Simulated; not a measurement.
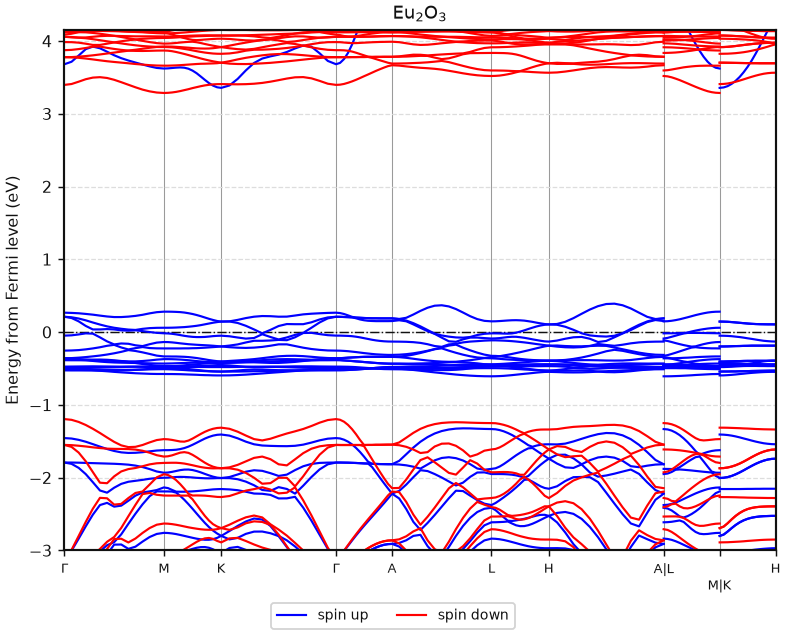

Band structure of Eu2O3, space group P-3m1, 5 atoms in the cell (a = 3.788 Å, c = 5.821 Å (hexagonal axes)). Method: PBEsol, built-in PAW, collinear spin, ferromagnetic start, no spin-orbit coupling, 8×8×5 k mesh, 420 eV cutoff, Fermi-Dirac smearing of 0.05 eV. Energies are counted from the Fermi level.

A half-metal: spin-up bands cross the Fermi level, while the spin-down bands leave a gap of 4.48 eV along the path around it. The cell's moment is 12.0 μB, a whole number as a half-metal requires. 13 bands within 1.5 eV of the Fermi level are narrower than 0.3 eV along the path; they lie between −0.6 and 0.4 eV and signal localised states.

The run ends ferromagnetic, with 12.00 μB a cell. Without U or exact exchange the open f shell lies at the Fermi level, which spoils levels, moments and volumes. Spin-orbit coupling is left out, which matters for Eu. The magnetic state is the one that this start led to; another may lie lower. The PAW data sets were made with another functional. The cell is at −5 GPa in this functional. Most measured crystals of this composition in the Crystallography Open Database have another space group (No. 206). Bands are joined in order of energy, so crossings between the computed points show as kinks or gaps.

Time and hardware: the PBEsol band structure behind this (5 atoms in its input) took 29 s on 2 threads of Arm Neoverse V1, with a peak memory of 0.55 GiB. Command: `dft run input.yaml --threads 2 --pin off --max-ram 5632MiB --backend cpu --events-out ev --progress --plain --runs-dir out`. The host was shared, and the program was a development build.
